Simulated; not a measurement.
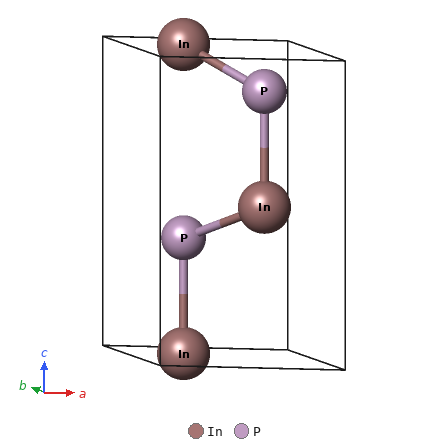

System: interstitial (added In) in InP. The picture shows the cell.

Structure:
```yaml
crystal:
  lattice:
    - [4.20630, 0.00000, 0.00000]
    - [-2.10310, 3.64270, 0.00000]
    - [0.00000, 0.00000, 6.90510]
  atoms:
    - { symbol: In, position: [0.66667, 0.33333, 0.50020] }
    - { symbol: In, position: [0.33333, 0.66667, 0.00020] }
    - { symbol: P, position: [0.66667, 0.33333, 0.87480] }
    - { symbol: P, position: [0.33333, 0.66667, 0.37480] }
```

How it was computed, with an electronic-structure code: charge states of a point defect in a periodic supercell, each relaxed, energies over the elements' standard states with the Fermi level at the host's valence band top, point-charge and potential alignment terms added, no band filling term, levels over that top; plane waves with PAW datasets; energies extrapolated to zero smearing. Level: PBE, allowed.

```json
{"setting": "host atoms in supercell", "value": "36"}
{"setting": "wave cutoff", "value": "420 eV"}
{"setting": "k mesh", "value": "2×2×2"}
{"setting": "occupations", "value": "Gaussian"}
{"setting": "smearing width", "value": "0.01 eV"}
{"setting": "k shift", "value": "(0.5, 0.5, 0.5) (mesh steps)"}
{"setting": "start displacement", "value": "0.06 Å"}
{"setting": "defect kind", "value": "interstitial"}
{"setting": "added element", "value": "In"}
{"setting": "defect place", "value": "(0, 0, 0.4286) (fraction of the host cell vector)"}
{"setting": "host gap", "value": "0.501 eV"}
{"setting": "static dielectric xx yy zz", "value": "(13.9, 13.9, 14.91)"}
```

What does the calculation give for the formation energy of each charge state against the Fermi level?

Of the charges run, +1 is the lowest at every Fermi level in the gap, so no transition level between them lies inside it. Of the charges run, the lowest is +1 at the valence band top, +1 at mid-gap and +1 at the conduction band bottom, 0.50 eV higher. With the Fermi level at mid-gap the formation energy is 1.8 eV against the elements' standard states.

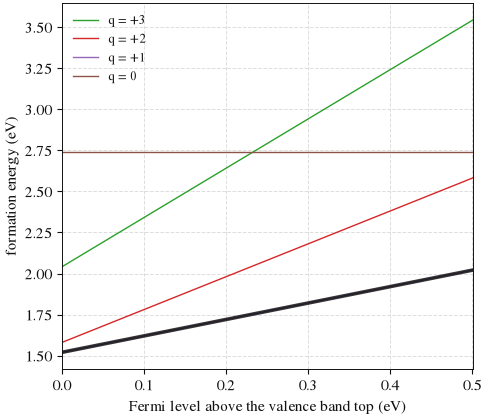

The thick line follows the lowest charge state; the axis spans the host's computed gap.

Caveats: a crossing between the sampled k points may be missed; bands overlap; charged cell in a neutralising background; coarse k mesh; fractional moment from partly filled bands; narrow smearing for a metal; potential alignment in doubt; random start near the defect, other minima possible; small supercell; starting moments lost.

Wall-clock times: PBE single point (36 atoms), 18 s on 4 threads of Intel Xeon Platinum 8175M (Skylake/Cascade Lake); PBE relaxation (4 runs, 37 atoms), 67 s to 7.9 min each on 4 threads of Intel Xeon 6975P-C (Granite Rapids). Launch command: `dft run input.yaml --threads 4 --pin off --max-ram 10240MiB --backend cpu --events-out ev --progress --plain --runs-dir out`. This isn't a like-for-like benchmark. The machines were shared, and the program was a development build.
